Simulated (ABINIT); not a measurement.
# ScPt (Pm-3m) in ABINIT: reference runs

Reference runs on ScPt: the cell as given and a disturbed copy.

Everything below comes from runs of ABINIT 10.8.3 (patched build). Logs are shortened: lines on timing, memory, paths and dates and some standing lists are left out, and cuts for length are marked. The log counts tension as positive stress, the text compression.

## (1) The crystal as given

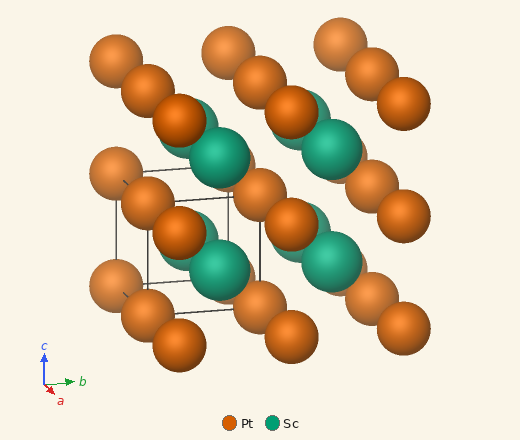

The structure, seen slightly off an axis (platinum orange, scandium teal).

## (2) Single point, PBE

Contents of run.abi:

```
# Pseudopotentials
pp_dirpath "./"
pseudos "Pt.GGA_PBE-JTH.xml, Sc.GGA_PBE-JTH.xml"

# Structure
acell 3*1.0
rprim
     6.1794044275     0.0000000000     0.0000000000
     0.0000000000     6.1794044275     0.0000000000
     0.0000000000     0.0000000000     6.1794044275
ntypat 2
znucl 78 21
natom 2
typat 1 2
xred
     0.0000000000     0.0000000000     0.0000000000
     0.5000000000     0.5000000000     0.5000000000

# Plane-wave basis
ecut 16.0
pawecutdg 32.0

# k points
kptopt 1
ngkpt 8 8 8
nshiftk 1
shiftk 0.0 0.0 0.0

# Exchange and correlation
ixc 11

# Bands and occupations
nband 15
occopt 3
tsmear 0.00183747

# SCF cycle
nstep 100
tolvrs 1.0e-9

# Output
iomode 3
prtwf 0
prtden 0
prteig 0
prtebands 0
enunit 2
```

Potentials or basis: JTH PAW PBE v2.0.

Started as:

```
> abinit run.abi > log 2>&1
```

run.abo:

```text
.Version 10.8.3 of ABINIT
 Symmetries : space group Pm -3 m (#221); Bravais cP (primitive cubic)
================================================================================
 Values of the parameters that define the memory need of the present run
     intxc =       0    ionmov =       0      iscf =      17    lmnmax =      18
     lnmax =       6     mgfft =      24  mpssoang =       3    mqgrid =    3001
     natom =       2  nloc_mem =       2    nspden =       1   nspinor =       1
    nsppol =       1      nsym =      48    n1xccc =       1    ntypat =       2
    occopt =       3   xclevel =       2
       mpw =         734          nfft =       13824          nkpt =          35
 PAW method is used; the additional fine FFT grid is defined by:
   mgfftf=        32    nfftf =     32768
================================================================================
================================================================================

--------------------------------------------------------------------------------
------------- Echo of variables that govern the present computation ------------
--------------------------------------------------------------------------------
 -outvars: echo values of preprocessed input variables --------
            acell      1.0000000000E+00  1.0000000000E+00  1.0000000000E+00 Bohr
              amu      1.95080000E+02  4.49559100E+01
             ecut      1.60000000E+01 Hartree
           enunit           2
              ixc          11
         kptrlatt        8    0    0      0    8    0      0    0    8
          kptrlen      4.94352354E+01
            natom           2
            nband          15
            ngfft          24      24      24
          ngfftdg          32      32      32
             nkpt          35
            nstep         100
             nsym          48
           ntypat           2
           occopt           3
        pawecutdg      3.20000000E+01 Hartree
         pawxcdev           0
           prtden           0
        prtebands           0
           prteig           0
            prtwf           0
            rprim      6.1794044275E+00  0.0000000000E+00  0.0000000000E+00
                       0.0000000000E+00  6.1794044275E+00  0.0000000000E+00
                       0.0000000000E+00  0.0000000000E+00  6.1794044275E+00
          spgroup         221
           tolvrs      1.00000000E-09
           tsmear      1.83747000E-03 Hartree
            typat      1  2
           useylm           1
           xangst      0.0000000000E+00  0.0000000000E+00  0.0000000000E+00
                       1.6349999989E+00  1.6349999989E+00  1.6349999989E+00
            xcart      0.0000000000E+00  0.0000000000E+00  0.0000000000E+00
                       3.0897022137E+00  3.0897022137E+00  3.0897022137E+00
             xred      0.0000000000E+00  0.0000000000E+00  0.0000000000E+00
                       5.0000000000E-01  5.0000000000E-01  5.0000000000E-01
            znucl       78.00000   21.00000

================================================================================

 chkinp: Checking input parameters for consistency.

================================================================================
== DATASET  1 ==================================================================

--- !DatasetInfo
iteration_state: {dtset: 1, }
dimensions: {natom: 2, nkpt: 35, mband: 15, nsppol: 1, nspinor: 1, nspden: 1, mpw: 734, }
cutoff_energies: {ecut:  16.0, pawecutdg:  32.0, }
electrons: {nelect:   2.10000000E+01, charge:   0.00000000E+00, occopt:   3.00000000E+00, tsmear:   1.83747000E-03, }
meta: {optdriver: 0, ionmov: 0, optcell: 0, iscf: 17, paral_kgb: 0, }
...

 Exchange-correlation functional for the present dataset will be:
  GGA: Perdew-Burke-Ernzerhof functional - ixc=11
  J.P.Perdew, K.Burke, M.Ernzerhof, PRL 77, 3865 (1996)

 Real(R)+Recip(G) space primitive vectors, cartesian coordinates (Bohr,Bohr^-1):
 R(1)=  6.1794044  0.0000000  0.0000000  G(1)=  0.1618279  0.0000000  0.0000000
 R(2)=  0.0000000  6.1794044  0.0000000  G(2)=  0.0000000  0.1618279  0.0000000
 R(3)=  0.0000000  0.0000000  6.1794044  G(3)=  0.0000000  0.0000000  0.1618279
 Unit cell volume ucvol=  2.3596080E+02 bohr^3
 Angles (23,13,12)=  9.00000000E+01  9.00000000E+01  9.00000000E+01 degrees

 Coarse grid specifications (used for wave-functions):

 getcut: wavevector=  0.0000  0.0000  0.0000  ngfft=  24  24  24
         ecut(hartree)=     16.000   => boxcut(ratio)=   2.15695

 Fine grid specifications (used for densities):

 getcut: wavevector=  0.0000  0.0000  0.0000  ngfft=  32  32  32
         ecut(hartree)=     32.000   => boxcut(ratio)=   2.03359

--- Pseudopotential description ------------------------------------------------
- pspini: atom type   1  psp file is ./Pt.GGA_PBE-JTH.xml
 Pseudopotential format is: paw10
 basis_size (lnmax)=  6 (lmn_size= 18), orbitals=   0   0   1   1   2   2
 Spheres core radius: rc_sph= 2.51621648
 Shapefunction is SIN type: shapef(r)=[sin(pi*r/rshp)/(pi*r/rshp)]**2
 Radius for shape functions =  2.25451594
 Compensation charge density is not taken into account in XC energy/potential

- pspini: atom type   2  psp file is ./Sc.GGA_PBE-JTH.xml
 Pseudopotential format is: paw10
 basis_size (lnmax)=  6 (lmn_size= 18), orbitals=   0   0   1   1   2   2
 Spheres core radius: rc_sph= 2.41050872
 Shapefunction is BESSEL type: shapef(r,l)=aa(1,l)*jl(q(1,l)*r)+aa(2,l)*jl(q(2,l)*r)
 Radius for shape functions =  2.10063212
 Compensation charge density is not taken into account in XC energy/potential

   9.99141948E+02                                ecore*ucvol(ha*bohr**3)
--------------------------------------------------------------------------------

[... 7 lines left out ...]

     iter   Etot(hartree)      deltaE(h)  residm     nres2
 ETOT  1  -73.691753750148    -7.369E+01 2.240E+00 1.635E+01
 ETOT  2  -74.298508397747    -6.068E-01 1.680E-01 1.620E+01
 ETOT  3  -74.145191926513     1.533E-01 3.087E-02 2.223E+00
 ETOT  4  -74.134584392492     1.061E-02 1.964E-02 4.444E-01
 ETOT  5  -74.134496494696     8.790E-05 1.715E-02 7.165E-02
 ETOT  6  -74.135724122440    -1.228E-03 2.804E-03 6.032E-02
 ETOT  7  -74.136056250867    -3.321E-04 3.562E-03 7.466E-02
 ETOT  8  -74.136468238002    -4.120E-04 1.329E-03 8.506E-02
 ETOT  9  -74.136750621468    -2.824E-04 1.724E-03 1.246E-01
 ETOT 10  -74.135918487141     8.321E-04 1.740E-03 7.581E-03
 ETOT 11  -74.135997254562    -7.877E-05 1.434E-03 1.160E-03
 ETOT 12  -74.136002119269    -4.865E-06 7.248E-04 3.880E-04
 ETOT 13  -74.136009576212    -7.457E-06 4.673E-04 1.389E-04
 ETOT 14  -74.136012208535    -2.632E-06 2.489E-04 2.804E-04
 ETOT 15  -74.136015516794    -3.308E-06 7.253E-05 7.452E-04
 ETOT 16  -74.136015584360    -6.757E-08 1.623E-05 7.286E-04
 ETOT 17  -74.136013107590     2.477E-06 3.681E-05 2.941E-04
 ETOT 18  -74.136011410722     1.697E-06 8.253E-06 4.192E-05
 ETOT 19  -74.136011438439    -2.772E-08 1.039E-05 1.949E-05
 ETOT 20  -74.136011636621    -1.982E-07 4.376E-06 6.725E-06
 ETOT 21  -74.136011590797     4.582E-08 5.071E-06 8.486E-07
 ETOT 22  -74.136011600363    -9.566E-09 3.293E-06 5.261E-07
 ETOT 23  -74.136011601030    -6.670E-10 3.198E-06 1.132E-08
 ETOT 24  -74.136011601834    -8.036E-10 2.354E-06 8.936E-09
 ETOT 25  -74.136011602123    -2.897E-10 2.352E-06 6.668E-10

 At SCF step   25       nres2   =  6.67E-10 < tolvrs=  1.00E-09 =>converged.

 Cartesian components of stress tensor (hartree/bohr^3)
  sigma(1 1)= -1.38028213E-04  sigma(3 2)=  0.00000000E+00
  sigma(2 2)= -1.38028213E-04  sigma(3 1)=  0.00000000E+00
  sigma(3 3)= -1.38028213E-04  sigma(2 1)=  0.00000000E+00

--- !ResultsGS
iteration_state: {dtset: 1, }
comment   : Summary of ground state results
lattice_vectors:
- [  6.1794044,   0.0000000,   0.0000000, ]
- [  0.0000000,   6.1794044,   0.0000000, ]
- [  0.0000000,   0.0000000,   6.1794044, ]
lattice_lengths: [   6.17940,    6.17940,    6.17940, ]
lattice_angles: [ 90.000,  90.000,  90.000, ] # degrees, (23, 13, 12)
lattice_volume:   2.3596080E+02
convergence: {deltae: -2.897E-10, res2:  6.668E-10, residm:  2.352E-06, diffor: null, }
etotal    :  -7.41360116E+01
entropy   :   0.00000000E+00
fermie    :   3.43311852E-01
cartesian_stress_tensor: # hartree/bohr^3
- [ -1.38028213E-04,   0.00000000E+00,   0.00000000E+00, ]
- [  0.00000000E+00,  -1.38028213E-04,   0.00000000E+00, ]
- [  0.00000000E+00,   0.00000000E+00,  -1.38028213E-04, ]
pressure_GPa:   4.0609E+00
xred      :
- [  0.0000E+00,   0.0000E+00,   0.0000E+00, Pt]
- [  5.0000E-01,   5.0000E-01,   5.0000E-01, Sc]
cartesian_forces: # hartree/bohr
- [ -0.00000000E+00,  -0.00000000E+00,  -0.00000000E+00, ]
[... 5 lines left out ...]
 ------------------------------------------------
 Atom  Sphere_radius  Integrated_density
    1        2.51622          8.61226174
    2        2.41051          9.20698729

================================================================================

 ----iterations are completed or convergence reached----

 Mean square residual over all n,k,spin=   86.704E-10; max=  23.516E-07
 reduced coordinates (array xred) for    2 atoms
       0.000000000000      0.000000000000      0.000000000000
       0.500000000000      0.500000000000      0.500000000000
 rms dE/dt=  0.0000E+00; max dE/dt=  0.0000E+00; dE/dt below (all hartree)
    1       0.000000000000      0.000000000000      0.000000000000
    2       0.000000000000      0.000000000000      0.000000000000

 cartesian coordinates (angstrom) at end:
    1      0.00000000000000     0.00000000000000     0.00000000000000
    2      1.63499999888385     1.63499999888385     1.63499999888385

 cartesian forces (hartree/bohr) at end:
[... 6 lines left out ...]
    2     -0.00000000000000    -0.00000000000000    -0.00000000000000
 frms,max,avg= 0.0000000E+00 0.0000000E+00   0.000E+00  0.000E+00  0.000E+00 e/A
 length scales=  1.000000000000  1.000000000000  1.000000000000 bohr
              =  0.529177210544  0.529177210544  0.529177210544 angstroms
 Fermi (or HOMO) energy (hartree) =   0.34331   Average Vxc (hartree)=  -0.41413
 Eigenvalues (hartree) for nkpt=  35  k points:
 kpt#   1, nband= 15, wtk=  0.00195, kpt=  0.0000  0.0000  0.0000 (reduced coord)
  -1.49286   -0.70361   -0.70361   -0.70361    0.04116    0.14676    0.14676    0.23413
   0.23413    0.23413    0.39287    0.39287    0.46607    0.46607    0.46607
      occupation numbers for kpt#   1
   2.00000    2.00000    2.00000    2.00000    2.00000    2.00000    2.00000    2.00000
   2.00000    2.00000    0.00000    0.00000    0.00000    0.00000    0.00000
 prteigrs : prtvol=0 or 1, do not print more k-points.

 Fermi (or HOMO) energy (eV) =   9.34199   Average Vxc (eV)= -11.26905
 Eigenvalues (   eV  ) for nkpt=  35  k points:
 kpt#   1, nband= 15, wtk=  0.00195, kpt=  0.0000  0.0000  0.0000 (reduced coord)
 -40.62271  -19.14633  -19.14633  -19.14633    1.12005    3.99363    3.99363    6.37093
   6.37093    6.37093   10.69052   10.69052   12.68241   12.68241   12.68241
 prteigrs : prtvol=0 or 1, do not print more k-points.

--- !EnergyTerms
iteration_state     : {dtset: 1, }
comment             : Components of total free energy in Hartree
kinetic             :  1.42486020507242E+01
hartree             :  1.18225957637652E+01
xc                  : -6.12717817570211E+00
Ewald energy        : -6.50118199737609E+01
psp_core            :  4.23435566311022E+00
local_psp           : -4.42929681184073E+01
PAW spherical_terms :  1.09908918833121E+01
internal            : -7.41355209069585E+01
'-kT*entropy'       : -4.90691437684687E-04
total_energy        : -7.41360115983962E+01
total_energy_eV     : -2.01734364634049E+03
...

--- !EnergyTermsDC
iteration_state     : {dtset: 1, }
comment             : '"Double-counting" decomposition of free energy'
band_energy         : -4.52999146048831E+00
Ewald energy        : -6.50118199737609E+01
psp_core            :  4.23435566311022E+00
xc_dc               : -1.05773033298256E+01
PAW spherical_terms :  1.74923819027898E+00
internal            : -7.41355209106855E+01
'-kT*entropy'       : -4.90691437684687E-04
total_energy_dc     : -7.41360116021232E+01
total_energy_dc_eV  : -2.01734364644190E+03
...

--- !EnergyTermsWithPAWCore
iteration_state     : {dtset: 1, }
comment             : 'Components of total free energy, including PAW core contributions'
Total energy        : -1.91780527239735E+04
Total energy DC     : -1.91780527239773E+04
Total energy (eV)   : -5.21861400117832E+05
Total energy DC (eV): -5.21861400117933E+05
...

 Cartesian components of stress tensor (hartree/bohr^3)
  sigma(1 1)= -1.38028213E-04  sigma(3 2)=  0.00000000E+00
  sigma(2 2)= -1.38028213E-04  sigma(3 1)=  0.00000000E+00
  sigma(3 3)= -1.38028213E-04  sigma(2 1)=  0.00000000E+00

-Cartesian components of stress tensor (GPa)         [Pressure=  4.0609E+00 GPa]
- sigma(1 1)= -4.06093022E+00  sigma(3 2)=  0.00000000E+00
- sigma(2 2)= -4.06093022E+00  sigma(3 1)=  0.00000000E+00
- sigma(3 3)= -4.06093022E+00  sigma(2 1)=  0.00000000E+00

== END DATASET(S) ==============================================================
================================================================================

 -outvars: echo values of variables after computation  --------
            acell      1.0000000000E+00  1.0000000000E+00  1.0000000000E+00 Bohr
           etotal     -7.4136011602E+01
            fcart     -0.0000000000E+00 -0.0000000000E+00 -0.0000000000E+00
                      -0.0000000000E+00 -0.0000000000E+00 -0.0000000000E+00
            rprim      6.1794044275E+00  0.0000000000E+00  0.0000000000E+00
                       0.0000000000E+00  6.1794044275E+00  0.0000000000E+00
                       0.0000000000E+00  0.0000000000E+00  6.1794044275E+00
           strten     -1.3802821284E-04 -1.3802821284E-04 -1.3802821284E-04
                       0.0000000000E+00  0.0000000000E+00  0.0000000000E+00
           xangst      0.0000000000E+00  0.0000000000E+00  0.0000000000E+00
                       1.6349999989E+00  1.6349999989E+00  1.6349999989E+00
             xred      0.0000000000E+00  0.0000000000E+00  0.0000000000E+00
                       5.0000000000E-01  5.0000000000E-01  5.0000000000E-01
 Calculation completed.
```

Run time: 29 s. Hardware: 1 thread of Arm Neoverse V1, shared host; peak memory 0.1 GiB.

What came out:

| Item | Value |
| --- | --- |
| Free energy | -2017.3436 eV |
| Pressure | 4.1 GPa |
| Band gap on the k mesh | none (metal or under the smearing width) |
| Valence electrons inside the program's atomic spheres | Pt 8.61; Sc 9.21 |

Levels at points of the mesh, in eV from the Fermi level:
```
           k point  band 8  band 9  band 10  band 11  band 12  band 13
(0.00, 0.00, 0.00)   -2.97   -2.97    -2.97     1.35     1.35     3.34
(0.50, 0.00, 0.00)   -3.37   -3.37    -2.58    -1.04    -0.19     1.09
(0.50, 0.50, 0.00)   -4.01   -1.73    -0.93     0.17     0.17     1.85
(0.50, 0.50, 0.50)   -1.68   -1.68    -1.51    -1.51    -1.51     2.95
```

Spin-orbit coupling is left out, which matters for the levels of Pt.

(Part 1 of 2 ends here.)
